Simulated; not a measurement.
## Zr8HS24 (charge −1): geometry relaxation (part 2 of 4)

Zr8HS24 (defect cell, 33 atoms in the cell, total charge −1); DFT PBE+D3(BJ), scalar-relativistic, plane waves, PAW, no spin polarisation; cutoff 420 eV, 2×2×2 k-mesh, Gaussian smearing of 0.01 eV. The structure derives from a Materials Project entry. It belongs to a series of runs on one base structure; here: H interstitial, charge -1, atoms relaxed at the host's cell.

**Log, continued**
```
SCF iter   1: F=—  HF=-55177.300155 eV  |F-HF|=—  |Δ(HF+E_count)|=         —  Δρ=9.19e-4  dr2=9.84e-3  ethr=2.10e-4  ⟨swp⟩=2.0  Hψ=1098  notcnv=0  defer=106
preconditioner: auto → Resta (q_TF=auto, 2.315 Å⁻¹)  ε∞=6.2  [insulator: Δε(μ)=0.079 eV  Ē_g=8.511 eV  σ=0.010 eV  W_gap=1.00  n_scr=140 (ndim 8)  ℏωp=19.5 eV  f_vac=0.004  D(μ)=0.00/eV (n_scr^D=0)  ε∞_Penn≈6.2]
SCF iter   2: F=—  HF=-55177.299536 eV  |F-HF|=—  |Δ(HF+E_count)|=   6.19e-4  Δρ=3.83e-4  dr2=1.02e-3  ethr=4.07e-6  ⟨swp⟩=1.0  Hψ=712  notcnv=0  defer=106
SCF iter   3: F=—  HF=-55177.299432 eV  |F-HF|=—  |Δ(HF+E_count)|=   1.04e-4  Δρ=1.21e-4  dr2=1.31e-4  ethr=4.22e-7  ⟨swp⟩=2.0  Hψ=838  notcnv=0  defer=106
SCF iter   4: F=—  HF=-55177.299429 eV  |F-HF|=—  |Δ(HF+E_count)|=   3.69e-6  Δρ=2.44e-5  dr2=5.47e-6  ethr=5.40e-8  ⟨swp⟩=2.0  Hψ=838  notcnv=0  defer=106
SCF iter   5: F=—  HF=-55177.299245 eV  |F-HF|=—  |Δ(HF+E_count)|=   1.84e-4  Δρ=6.10e-6  dr2=5.35e-7  ethr=2.26e-9  ⟨swp⟩=2.0  Hψ=842  notcnv=0  defer=106
SCF iter   6: F=-55177.299245 eV  HF=-55177.299245 eV  |F-HF|=4.82e-9  |Δ(HF+E_count)|=   6.01e-8  Δρ=1.29e-6  dr2=1.97e-8  ethr=4.13e-11  ⟨swp⟩=13.8  Hψ=4487  notcnv=0
SCF 7 converged in 6 iterations: F = -55177.299245 eV  dr2 = 1.97e-8
  greatest PAW one-centre occupation: 0.995 electrons in one spin orbital (limit 2), on the Zr atom at site 0 (counted from 0), in its partial waves of l = 0
relax step   7: F+E_penalty+E_count = -55177.29924476 eV  Δ(F+E_penalty+E_count) = +1.241e-4 eV  max|allowed force component| = 8.880e-2 eV/Å  Δτ_max = 0.0290 Å  (6 SCF iters, rejected (line search))
SCF iter   1: F=—  HF=-55177.300353 eV  |F-HF|=—  |Δ(HF+E_count)|=         —  Δρ=9.96e-4  dr2=1.34e-2  ethr=4.07e-5  ⟨swp⟩=3.0  Hψ=1113  notcnv=0  defer=106
preconditioner: auto → Resta (q_TF=auto, 2.315 Å⁻¹)  ε∞=6.2  [insulator: Δε(μ)=0.068 eV  Ē_g=8.510 eV  σ=0.010 eV  W_gap=1.00  n_scr=140 (ndim 8)  ℏωp=19.5 eV  f_vac=0.004  D(μ)=0.00/eV (n_scr^D=0)  ε∞_Penn≈6.2]
SCF iter   2: F=—  HF=-55177.299694 eV  |F-HF|=—  |Δ(HF+E_count)|=   6.58e-4  Δρ=3.90e-4  dr2=1.12e-3  ethr=5.55e-6  ⟨swp⟩=1.0  Hψ=712  notcnv=0  defer=106
SCF iter   3: F=—  HF=-55177.299587 eV  |F-HF|=—  |Δ(HF+E_count)|=   1.07e-4  Δρ=1.55e-4  dr2=3.21e-4  ethr=4.62e-7  ⟨swp⟩=2.0  Hψ=838  notcnv=0  defer=106
SCF iter   4: F=—  HF=-55177.299568 eV  |F-HF|=—  |Δ(HF+E_count)|=   1.92e-5  Δρ=3.90e-5  dr2=3.03e-5  ethr=1.32e-7  ⟨swp⟩=2.0  Hψ=710  notcnv=0  defer=106
SCF iter   5: F=—  HF=-55177.299369 eV  |F-HF|=—  |Δ(HF+E_count)|=   1.99e-4  Δρ=1.04e-5  dr2=1.97e-6  ethr=1.25e-8  ⟨swp⟩=2.0  Hψ=838  notcnv=0  defer=106
SCF iter   6: F=-55177.299369 eV  HF=-55177.299369 eV  |F-HF|=1.33e-8  |Δ(HF+E_count)|=   7.18e-8  Δρ=1.60e-6  dr2=3.33e-8  ethr=4.13e-11  ⟨swp⟩=12.0  Hψ=4720  notcnv=0
SCF 8 converged in 6 iterations: F = -55177.299369 eV  dr2 = 3.33e-8
relax step   8: F+E_penalty+E_count = -55177.29936884 eV  Δ(F+E_penalty+E_count) = +9.641e-9 eV  max|allowed force component| = 4.788e-2 eV/Å  Δτ_max = 0.0000 Å  (6 SCF iters, accepted)
SCF iter   1: F=—  HF=-55177.300147 eV  |F-HF|=—  |Δ(HF+E_count)|=         —  Δρ=9.14e-4  dr2=9.65e-3  ethr=5.54e-5  ⟨swp⟩=2.0  Hψ=1102  notcnv=0  defer=106
SCF iter   2: F=—  HF=-55177.299527 eV  |F-HF|=—  |Δ(HF+E_count)|=   6.21e-4  Δρ=3.82e-4  dr2=1.01e-3  ethr=3.99e-6  ⟨swp⟩=1.0  Hψ=712  notcnv=0  defer=106
SCF iter   3: F=—  HF=-55177.299423 eV  |F-HF|=—  |Δ(HF+E_count)|=   1.03e-4  Δρ=1.20e-4  dr2=1.29e-4  ethr=4.16e-7  ⟨swp⟩=2.0  Hψ=838  notcnv=0  defer=106
SCF iter   4: F=—  HF=-55177.299245 eV  |F-HF|=—  |Δ(HF+E_count)|=   1.78e-4  Δρ=2.43e-5  dr2=5.35e-6  ethr=5.31e-8  ⟨swp⟩=2.0  Hψ=838  notcnv=0  defer=106
iter 5 did not close the SCF: its close was put off for the readings that it lacked (scf_convergence_deferred on its scf_iter line)
SCF iter   5: F=-55177.299245 eV  HF=-55177.299246 eV  |F-HF|=2.67e-7  |Δ(HF+E_count)|=   3.22e-7  Δρ=5.82e-6  dr2=5.13e-7  ethr=2.21e-9  ⟨swp⟩=2.0  Hψ=842  notcnv=0  defer=106
SCF iter   6: F=-55177.299246 eV  HF=-55177.299246 eV  |F-HF|=1.68e-9  |Δ(HF+E_count)|=   5.81e-8  Δρ=1.21e-6  dr2=1.61e-8  ethr=2.12e-10  ⟨swp⟩=11.0  Hψ=4497  notcnv=0
SCF 9 converged in 6 iterations: F = -55177.299246 eV  dr2 = 1.61e-8
relax step   9: F+E_penalty+E_count = -55177.29924569 eV  Δ(F+E_penalty+E_count) = +1.231e-4 eV  max|allowed force component| = 8.889e-2 eV/Å  Δτ_max = 0.0290 Å  (6 SCF iters, dr2 threshold 8.93e-7 eV, rejected (line search))
SCF iter   1: F=—  HF=-55177.300280 eV  |F-HF|=—  |Δ(HF+E_count)|=         —  Δρ=4.17e-4  dr2=1.16e-3  ethr=1.25e-5  ⟨swp⟩=3.0  Hψ=1117  notcnv=0  defer=106
preconditioner: auto → Resta (q_TF=auto, 2.315 Å⁻¹)  ε∞=6.2  [insulator: Δε(μ)=0.071 eV  Ē_g=8.510 eV  σ=0.010 eV  W_gap=1.00  n_scr=140 (ndim 8)  ℏωp=19.5 eV  f_vac=0.004  D(μ)=0.00/eV (n_scr^D=0)  ε∞_Penn≈6.2]
SCF iter   2: F=—  HF=-55177.300201 eV  |F-HF|=—  |Δ(HF+E_count)|=   7.87e-5  Δρ=2.10e-4  dr2=2.04e-4  ethr=4.77e-7  ⟨swp⟩=1.2  Hψ=713  notcnv=0  defer=106
SCF iter   3: F=—  HF=-55177.300181 eV  |F-HF|=—  |Δ(HF+E_count)|=   1.98e-5  Δρ=5.30e-5  dr2=4.46e-5  ethr=8.43e-8  ⟨swp⟩=2.0  Hψ=840  notcnv=0  defer=106
SCF iter   4: F=—  HF=-55177.299986 eV  |F-HF|=—  |Δ(HF+E_count)|=   1.95e-4  Δρ=1.41e-5  dr2=2.87e-6  ethr=1.84e-8  ⟨swp⟩=1.2  Hψ=511  notcnv=0  defer=106
SCF iter   5: F=—  HF=-55177.299986 eV  |F-HF|=—  |Δ(HF+E_count)|=   9.98e-8  Δρ=3.52e-6  dr2=2.08e-7  ethr=1.19e-9  ⟨swp⟩=2.0  Hψ=838  notcnv=0  defer=106
SCF iter   6: F=-55177.299986 eV  HF=-55177.299986 eV  |F-HF|=3.35e-9  |Δ(HF+E_count)|=   8.53e-9  Δρ=7.62e-7  dr2=8.59e-9  ethr=4.13e-11  ⟨swp⟩=13.0  Hψ=4256  notcnv=0
SCF 10 converged in 6 iterations: F = -55177.299986 eV  dr2 = 8.59e-9
relax step  10: F+E_penalty+E_count = -55177.29998615 eV  Δ(F+E_penalty+E_count) = -6.173e-4 eV  max|allowed force component| = 1.501e-2 eV/Å  Δτ_max = 0.0141 Å  (6 SCF iters, accepted)
```

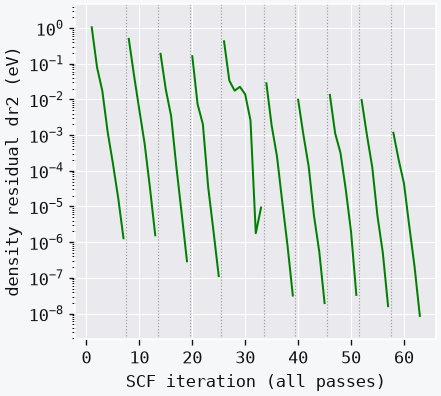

Fig. 1: Convergence of the self-consistent field: density residual dr2 against the SCF iteration. The dotted lines part the SCF passes of the relaxation: geometry steps, rejected trials and re-solves on a re-selected basis. The 10 passes take 6 to 8 iterations each, 63 in all.

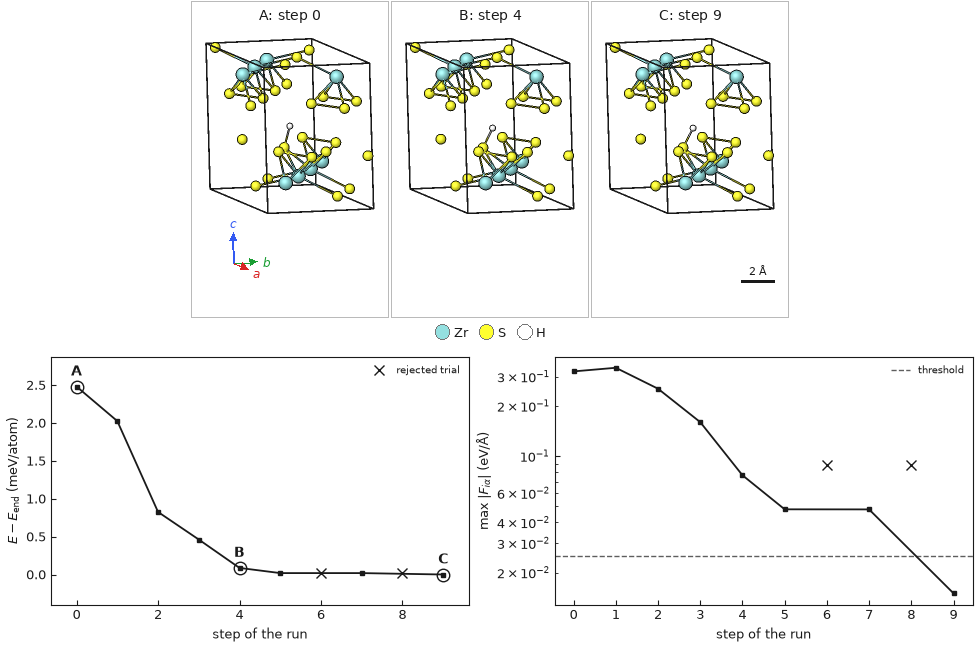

Fig. 2: Frames of the relaxation (ball-and-stick view of the cell of the calculation (origin shifted), seen slightly off an axis) above the curves, on which the letters mark them (the first geometry is step 0 here and step 1 in the log).

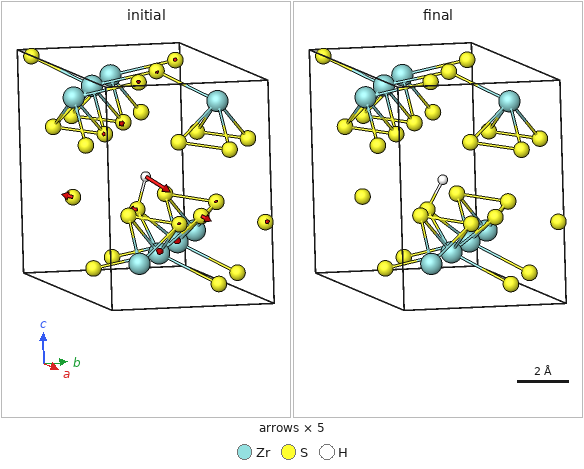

Fig. 3: Before (left) and after (right) the relaxation, at one scale (ball-and-stick view of the cell of the calculation (origin shifted), seen slightly off an axis). The red arrows give the displacements, magnified 5 times. After 9 geometry steps the energy has fallen by 2.5 meV per atom. Largest force component: 0.32 eV/Å at the start, 0.015 eV/Å at the end. The line search rejected the trial steps at points 6, 8 (counted from 0) and went back. The atom that moves furthest is H33 (0.24 Å). By element the largest moves are H 0.24 Å, S 0.10 Å, Zr 0.07 Å. The cell stays as it was. Distances before and after: S15–S27 2.353 → 2.217 Å, Zr1–S18 2.600 → 2.646 Å, Zr1–S25 2.601 → 2.564 Å, Zr1–S13 2.677 → 2.644 Å. Among the angles that change: Zr4–S13–H33 115.6° → 104.8°, Zr1–S13–H33 114.7° → 104.8°, Zr1–S17–Zr4 88.4° → 84.6°. (Atoms are counted from 1 in the order of the input.)

```
SCF converged after 6 iterations
Free energy (F): -55177.299986 eV
Harris-Foulkes:  -55177.299986 eV  (|F-HF|=3.35e-9)
Internal energy: -55177.299986 eV  (E = F + TS)
E sigma→0 (E₀):  -55177.299986 eV
Fermi energy:    9.177013 eV
--- Per-component energies (eV) ---
  E_band       = -1078.985524
  E_kinetic    = 5278.804674
  E_local      = -11180.500069  (includes V_loc(G=0)·N_el)
  E_nonlocal   = 1316.095826
  E_hartree    = 3967.682330
  E_xc         = -3659.173680
  E_vxc        = -3672.110356  (∫ρ·V_xc dr)
  E_paw        = -38035.769800  (= ΣΔE_a)
  E_vpaw       = -756.638569  (= ΣTr[D̂ρ^β])
  E_aug_tail   = -0.000954  (compensation charges beyond the density's cutoff)
  E_ewald      = -12852.493736
  E_disp       = -11.944578  (pairwise vdW)
  E_smearing   = -0.000000  (= −TS)
  E_closure    = 0.000000  (closes the sum)
  E_deformation_potential = -14.975952  (in the stress; not in F)
  Σ components = -55177.299986   (vs F -55177.299986, Δ=0.00e0)
--- Forces (eV/Å), atoms counted from 1 ---
  atom   1  Zr    -0.00335891     0.00027032    -0.00208551
  atom   2  Zr    -0.00086961    -0.00186673    -0.00279807
  atom   3  Zr    -0.00095475     0.00177758    -0.00327238
  atom   4  Zr    -0.00294903    -0.00070478    -0.00128919
  atom   5  Zr    -0.00005842    -0.00022492     0.00043819
  atom   6  Zr     0.00306358    -0.00120248     0.00226575
  atom   7  Zr     0.00315288    -0.00005892    -0.00249775
  atom   8  Zr     0.00227282     0.00072227     0.00206805
  atom   9  S      0.00093188     0.00154110    -0.00154326
  atom  10  S     -0.00205255     0.00202174     0.00141708
  atom  11  S     -0.00208462    -0.00183865    -0.00010490
  atom  12  S      0.00143191    -0.00147687     0.00022772
  atom  13  S     -0.00347586     0.00085221     0.01500231
  atom  14  S      0.00123428    -0.00322998     0.00251910
  atom  15  S      0.00455066    -0.00016665     0.00197678
  atom  16  S      0.00090141     0.00292450     0.00193410
  atom  17  S     -0.00083905     0.00015715    -0.00320866
  atom  18  S     -0.00146450    -0.00049416     0.00002766
  atom  19  S     -0.00039569    -0.00002788     0.00098936
  atom  20  S     -0.00117151     0.00041614     0.00024426
  atom  21  S     -0.00056425    -0.00063883     0.00087204
  atom  22  S      0.00018065     0.00045661     0.00187576
  atom  23  S      0.00026611    -0.00055574     0.00095466
  atom  24  S     -0.00091658     0.00139908     0.00122364
  atom  25  S      0.00243362     0.00037700    -0.00010147
  atom  26  S     -0.00040266     0.00054733    -0.00047343
  atom  27  S      0.00128209    -0.00021650     0.00094295
  atom  28  S     -0.00038936    -0.00057558    -0.00039116
  atom  29  S     -0.00037904    -0.00008924     0.00034064
  atom  30  S      0.00156006    -0.00330687    -0.00196063
  atom  31  S      0.00205657     0.00273743    -0.00154050
  atom  32  S     -0.00072579     0.00030734    -0.00255989
  atom  33  H     -0.00223661     0.00016488    -0.01161086
  max |Σ_I F_I| component: 1.18e-4 eV/Å
--- Charged-cell corrections in eV (Makov–Payne, q = -1.000 e, ε = [[10.184, 0.000, 0.040], [0.000, 16.908, 0.000], [0.040, 0.000, 6.653]]) ---
  F (periodic)     = -55177.299986  (uncorrected; the corrections below are reported, never added to it)
  E_corr1          = +0.214472  (monopole, q²α_M/2ε̄L, of the cell on which ε is isotropic)
  F Makov-Payne    = -55177.085515  (F + E_corr1; no measured alignment; for a localised charge, not one spread in a band: unchecked)
  no potential alignment in this run, which stands beside a crystal: run the host's input off dft write-host-input, and read the two finished runs by dft place-levels (neither reads a slab, a wire or a sheet, whose cell leaves a vacuum)
--- Band table (eV) ---
  k-point 0: bands = ["-40.7425", "-40.7407", "-40.7161", "-40.7146", "-40.6202", "-40.6131", "-40.5936", "-40.5851", "-19.0044", "-18.9044", "-18.8964", "-18.8918", "-18.8668", "-18.8652", "-18.8572", "-18.8356", "-18.7582", "-18.7565", "-18.7558", "-18.7545", "-18.7110", "-18.7065", "-18.7020", "-18.6813", "-18.6810", "-18.6680", "-18.6609", "-18.6053", "-18.6042", "-18.5917", "-18.5815", "-18.5738", "-7.0181", "-6.8763", "-6.8273", "-6.7388", "-6.6769", "-6.6646", "-5.7726", "-5.3597", "-4.4099", "-4.2611", "-4.2503", "-3.7828", "-3.7464", "-3.6825", "-3.6039", "-3.5420", "-3.2325", "-2.7568", "-2.6911", "-2.6627", "-2.5578", "-2.5333", "-2.4884", "-2.2965", "2.0572", "2.6996", "2.8977", "2.9102", "3.0032", "3.0704", "3.0801", "3.1760", "3.3633", "3.3866", "3.4724", "3.5559", "3.6028", "3.6420", "3.7414", "3.8879", "3.9982", "4.0329", "4.0373", "4.1281", "4.1680", "4.2810", "4.2918", "4.3942", "4.4137", "4.5286", "4.6412", "4.7478", "4.8600", "4.8699", "5.0542", "5.1320", "5.1673", "5.3042", "5.3712", "5.4421", "5.5619", "5.6257", "5.8485", "5.8572", "6.0238", "6.0828", "6.1896", "6.2317", "6.4018", "6.4961", "6.5129", "6.5453", "6.5512", "6.7143", "6.7161", "6.7799", "6.8094", "6.8865", "6.9444", "6.9695", "7.0908", "7.1410", "7.2244", "7.2500", "7.2783", "7.4968", "7.6336", "7.7865", "9.1406", "9.2135", "9.6967", "10.2702", "10.3625", "10.3773", "10.4759", "10.5674", "10.6571", "10.6677", "10.7166", "10.7477", "10.8665", "10.9041", "10.9790", "11.0465", "11.1335", "11.1494", "11.3066", "11.3390", "11.4151", "11.4583", "11.4760", "11.4825", "11.5507", "11.5684", "11.6612", "11.8122", "11.9834", "12.1258", "12.1982", "12.2626", "12.3080", "12.3562"]
  k-point 1: bands = ["-40.7425", "-40.7407", "-40.7161", "-40.7146", "-40.6202", "-40.6131", "-40.5936", "-40.5851", "-19.0044", "-18.9045", "-18.8964", "-18.8918", "-18.8668", "-18.8651", "-18.8572", "-18.8357", "-18.7582", "-18.7565", "-18.7558", "-18.7545", "-18.7110", "-18.7065", "-18.7020", "-18.6813", "-18.6810", "-18.6680", "-18.6609", "-18.6053", "-18.6041", "-18.5917", "-18.5815", "-18.5738", "-7.0361", "-6.8690", "-6.8259", "-6.7177", "-6.6785", "-6.6714", "-5.7708", "-5.3591", "-4.4225", "-4.2581", "-4.2484", "-3.7832", "-3.7443", "-3.6795", "-3.6055", "-3.5477", "-3.2402", "-2.7822", "-2.6721", "-2.6605", "-2.5574", "-2.5042", "-2.5034", "-2.2969", "2.1384", "2.8154", "2.8973", "2.9605", "3.0057", "3.0626", "3.0789", "3.1245", "3.3694", "3.4034", "3.4669", "3.5102", "3.5800", "3.6918", "3.7469", "3.8560", "3.8979", "3.9097", "3.9810", "3.9869", "4.0980", "4.2580", "4.3128", "4.3408", "4.3961", "4.6062", "4.6608", "4.7407", "4.7784", "4.8494", "5.1301", "5.1751", "5.2865", "5.3088", "5.3627", "5.3947", "5.5268", "5.6108", "5.8893", "5.9050", "6.0277", "6.2106", "6.2769", "6.3753", "6.4789", "6.4953", "6.5587", "6.5781", "6.5949", "6.6667", "6.6978", "6.7808", "6.8174", "6.8261", "6.9242", "6.9674", "7.0856", "7.0906", "7.1858", "7.2834", "7.3515", "7.4247", "7.5160", "7.8272", "9.1240", "9.2193", "9.6398", "10.2970", "10.3776", "10.4193", "10.5009", "10.5669", "10.7408", "10.7779", "10.7958", "10.8014", "10.8330", "10.8876", "10.9845", "11.0609", "11.0817", "11.1812", "11.2924", "11.3932", "11.4343", "11.4903", "11.5121", "11.5207", "11.5761", "11.6824", "11.7185", "11.7754", "11.8369", "11.8665", "12.0015", "12.1411", "12.1962", "12.2156"]
```

Timing: the PBE+D3(BJ) relaxation behind this (33 atoms in its input) took 2.3 min of wall time on 4 threads of Intel Xeon Platinum 8375C (Ice Lake), with a peak memory of 2.1 GiB. The command was `dft run input.yaml --threads 4 --pin off --max-ram 10240MiB --backend cpu --events-out ev --progress --plain --runs-dir out`. The machine was shared, so the time is rough. The program was a development build.
